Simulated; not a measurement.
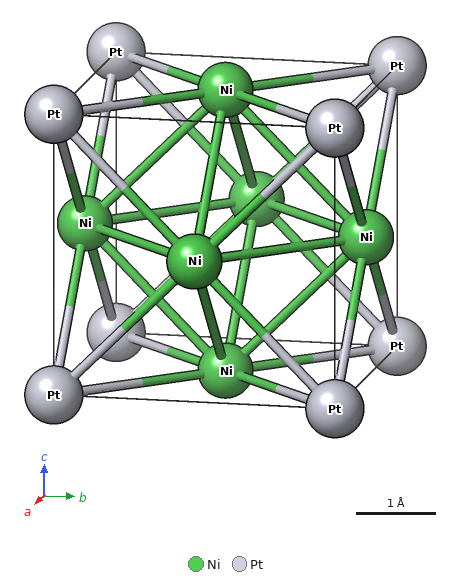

Lattice vibrations of a crystal of Ni$_{3}$Pt, space group Pm-3m (No. 221), at the zone centre. Style: ball-and-stick. Shown: the cell of the calculation, slightly off an axis.

Level of theory: DFT PBE, scalar-relativistic, plane waves, PAW. Settings: plane-wave cutoff 420 eV; k-point mesh 12 × 12 × 12; occupations gaussian; smearing width 0.2 eV; collinear spin.

The frequencies depend somewhat on the k-mesh and the smearing.

> Which optical modes does it have, at what frequencies, and is it stable there?

The calculation's cell holds 4 atoms, so there are 9 optical modes, in 3 levels. The optical modes span 2T₁u + T₂u. No level is unstable.

```json
{"level": "1", "symmetry": "T₁u", "frequency (cm⁻¹)": "149", "activity": "infrared-active"}
{"level": "2", "symmetry": "T₂u", "frequency (cm⁻¹)": "211", "activity": "silent"}
{"level": "3", "symmetry": "T₁u", "frequency (cm⁻¹)": "247", "activity": "infrared-active"}
```

In this calculation the crystal has no gap, so free carriers would screen its infrared response.

The modes drawn as arrows (one member of each degenerate set):

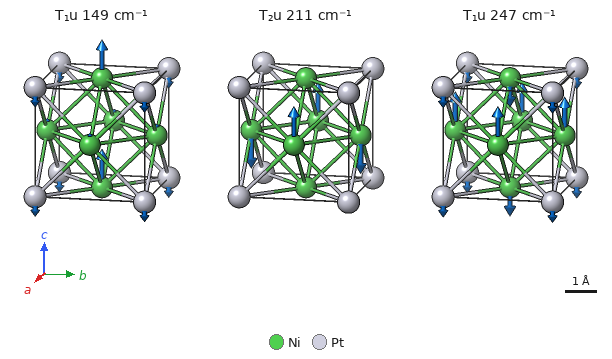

Run time: the PBE phonon run behind this took 7.9 min of wall time on one thread of AMD EPYC 9R45 (Zen 5), with a peak memory of 2.5 GiB. Command: `dft run input.yaml --threads 1 --pin off --max-ram 2560MiB --backend cpu --events-out ev --progress --plain --runs-dir out`. The host was shared with other jobs. The program was a development build.
